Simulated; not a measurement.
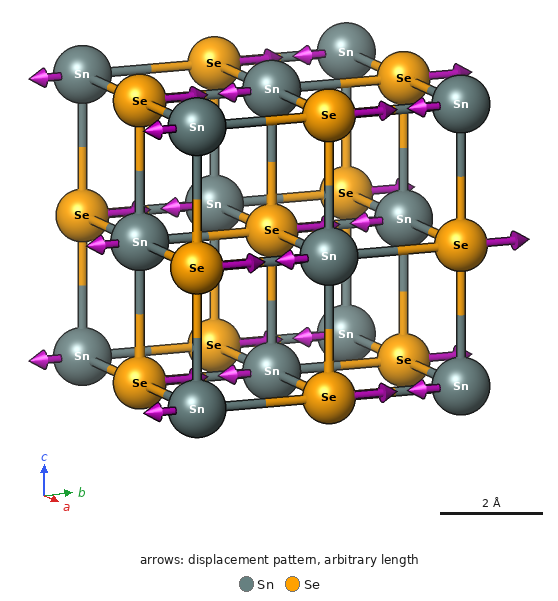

One vibrational mode of a crystal of SnSe relaxed at 12 GPa at the zone centre. The purple arrows are the displacements of the atoms (eigenvector over the root of the mass), of arbitrary overall length and sign. The picture is a ball-and-stick view of the conventional cell (4 times the calculation's cell), seen slightly off an axis. Lengths and directions refer to the drawn axes.

Theory: DFT PBEsol, scalar-relativistic, plane waves, PAW. Settings: plane-wave cutoff 420 eV; k-point mesh 12 × 12 × 12; occupations fixed; target pressure 12 GPa; no spin polarisation.

Frequencies are those without the non-analytic (LO–TO) term.

Q: Describe the mode and give its frequency.

A: This is the T₁u mode (triply degenerate; one member of the set is drawn) at 14.2 meV, the only optical level, infrared-active by symmetry. The Se sublattice moves against the Sn sublattice, along b; it stretches short Se–Sn bonds (2.82 Å); the kinetic energy is shared as Se 60 %, Sn 40 %.

The PBEsol phonon run behind this took 38 s of wall time on one thread of Arm Neoverse V2, with a peak memory of 0.69 GiB. Command: `dft run input.yaml --threads 1 --pin off --max-ram 3072MiB --backend cpu --events-out ev --progress --plain --runs-dir out`. The host was shared, and the program was a development build.
